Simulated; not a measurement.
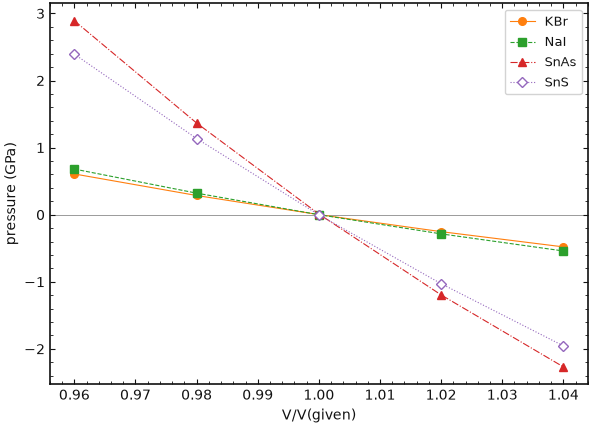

Figure. Pressure against V/V(given), with one curve for each compound, for KBr, NaI, SnAs and SnS (all in space group Fm-3m (No. 225)).

V(given) differs: KBr 37.69 Å³/atom, NaI 34.79 Å³/atom, SnAs 24.45 Å³/atom, SnS 25.01 Å³/atom.

The fitted equilibrium volumes, smallest first, are SnAs 24.45, SnS 25.01, NaI 34.79, KBr 37.69 Å³/atom. The fitted bulk moduli, smallest first, are KBr 13.5, NaI 15.1, SnS 54.0, SnAs 63.9 GPa. For KBr, the pressure falls from 0.607 GPa at V/V(given) 0.96 to −0.480 GPa at 1.04, and changes sign near 1.00. For NaI, the pressure falls from 0.680 GPa at V/V(given) 0.96 to −0.541 GPa at 1.04, and changes sign near 1.00. For SnAs, the pressure falls from 2.891 GPa at V/V(given) 0.96 to −2.269 GPa at 1.04, and changes sign near 1.00.

Calculation: plane-wave density functional theory, PAW datasets, Gaussian smearing 0.05 eV: equation of state, the given cell scaled in volume with shape and atoms relaxed at each volume (as far as symmetry leaves them free); third-order Birch-Murnaghan fit. Level: PBE, no spin polarisation.

- PAW set: soft_2
- wave cutoff: 420 eV
- k mesh: 10×10×10
- symmetry use: detected

One of the inputs:
```
crystal:
  lattice:
    - [0.0, 2.8630553725, 2.8630553725]
    - [2.8630553725, 0.0, 2.8630553725]
    - [2.8630553725, 2.8630553725, 0.0]
  atoms:
    - { symbol: Sn, position: [0.0, 0.0, 0.0] }
    - { symbol: As, position: [0.5, 0.5, 0.5] }
basis:
  ecutwfc: 420
  ecutrho_ratio: 4
kpoints:
  mp_grid: { grid: [10, 10, 10] }
hamiltonian:
  xc: pbe
scf:
  occupations: { method: gaussian, width: 0.05 }
output:
  forces: true
  stress: true
  eigenvalues: true
```

Run as:
```bash
dft run input.yaml --threads 4 --pin off --max-ram 7168MiB --backend cpu --events-out ev --progress --plain --runs-dir out
```

Timing: 20 of the runs behind this (PBE single point; inputs of 2 atoms) took 0.61 to 6.4 s of wall time each (median 0.87 s), on 2 to 4 threads of Arm Neoverse V2. The hosts were shared with other jobs. The program was a development build.
